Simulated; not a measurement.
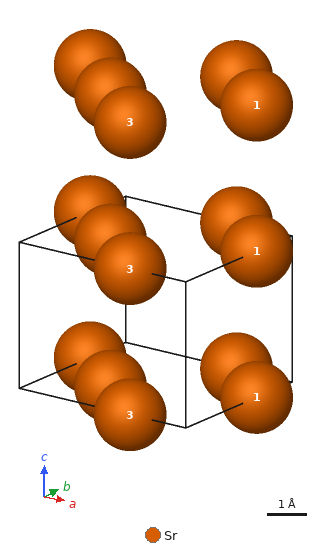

The starting point is a symmetric starting cell of Sr. The picture is a spheres-only view of the cell of the calculation, repeated 1 × 1 × 2 with one cell outlined, seen slightly off an axis.

Computed with an electronic-structure code, DFT PBEsol, scalar-relativistic, plane waves, PAW. Set-up: plane-wave cutoff 420 eV; k-point mesh 9 × 9 × 12; occupations gaussian; smearing width 0.1 eV; no spin polarisation.

Now this is done to it. The cell is strained by +0.8 % along c and +3.8 % across it (volume +8.7 %) and atoms are displaced by 0.03 Å relative to the cell: Sr2 0.03 Å along [3 1 0]. No relaxation follows. The starting cell wasn't computed here and needn't be at equilibrium, so the pressure needn't be due to the change alone.

Input
```yaml
crystal:
  lattice:
    - [7.3371437234, 0.0, 0.0]
    - [-3.6685718617, 6.3541528556, 0.0]
    - [0.0, 0.0, 3.8486159862]
  atoms:
    - { symbol: Sr, position: [-0.0032317053, 0.6609747689, 0.0] }
    - { symbol: Sr, position: [0.3390252311, 0.3357935258, 0.0] }
    - { symbol: Sr, position: [0.6642064742, 0.0032317053, 0.0] }
basis:
  ecutwfc: 420
kpoints:
  mp_grid: { grid: [9, 9, 12] }
hamiltonian:
  xc: pbesol
scf:
  occupations: { method: gaussian, width: 0.1 }
output:
  forces: true
  stress: true
  eigenvalues: true
```

### What is the effect?

The pressure is −1.1 GPa (not all of it need come from the change, since the unchanged cell can be under pressure at this level too). The principal stresses (compression positive) are −0.2 GPa along c and −1.6 GPa across it. The largest forces, 0.058 eV/Å, act on Sr1, Sr2 and Sr3; on Sr2 it points along [−3 −1 0]. The forces point straight back along the displacements (cosine −1.00). Some distances before and after: Sr–Sr 4.090 → 4.288 Å, Sr–Sr 4.074 → 4.179 to 4.241 Å, Sr–Sr 3.817 → 3.849 Å. The space group (tolerance 0.01 Å) goes from P-62m (No. 189) to P-6 (No. 174).

Drawn alike, the variant:

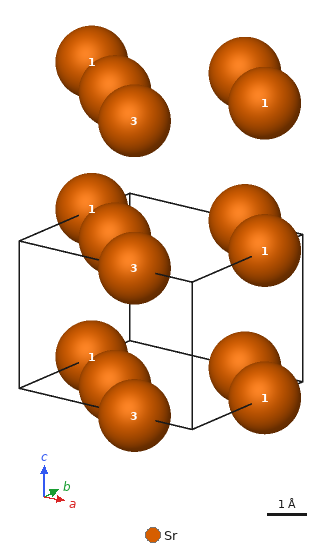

The PBEsol single point behind this (3 atoms in its input) took 53 s on one thread (processor not recorded). The program was a development build.
